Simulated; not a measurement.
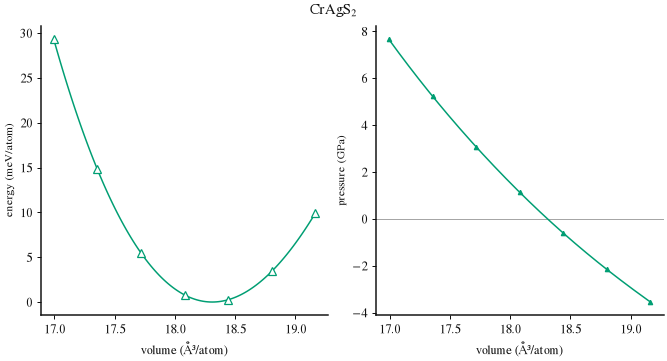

Computed with an electronic-structure code: all-electron LAPW DFT, collinear spins; energies at scaled volumes of the given cell, shape and fractions fixed, counted from the fit's minimum, third-order Birch-Murnaghan fit. Level: PBE, collinear spin.

- k mesh: 9×9×9
- occupations: Fermi–Dirac
- smearing width: 0.05 eV
- potentials: all electron LAPW, scalar relativistic
- program settings: basis error eV/atom 0.001

Cell as given: a = 7.119 Å, b = 7.119 Å, c = 7.119 Å, α = 28.44°, β = 28.44°, γ = 28.44°; 4 atoms.

Figure. Energy and pressure against volume for CrAgS₂, space group R3m (No. 160).

A third-order Birch–Murnaghan fit gives V0 = 18.31 Å³/atom, B0 = 86.5 GPa and B′ = 4.6. The energy is 29.28 meV/atom at volume 16.99 Å³/atom and 9.89 meV/atom at 19.16 Å³/atom; the lowest computed point is at volume 18.44 Å³/atom (0.25 meV/atom). The pressure falls from 7.65 GPa at volume 16.99 Å³/atom to −3.55 GPa at 19.16 Å³/atom, and changes sign near 18.31 Å³/atom.

Keep in mind: the atomic fractions, and in a volume scan the shape, are frozen while scaling, which makes layered, chain and framework solids too stiff.

Cost: the PBE equation of state behind this (4 atoms in its input) took 5.8 min on 4 threads of Intel Xeon Platinum 8488C (Sapphire Rapids). The host was shared with other jobs. The program was a development build.
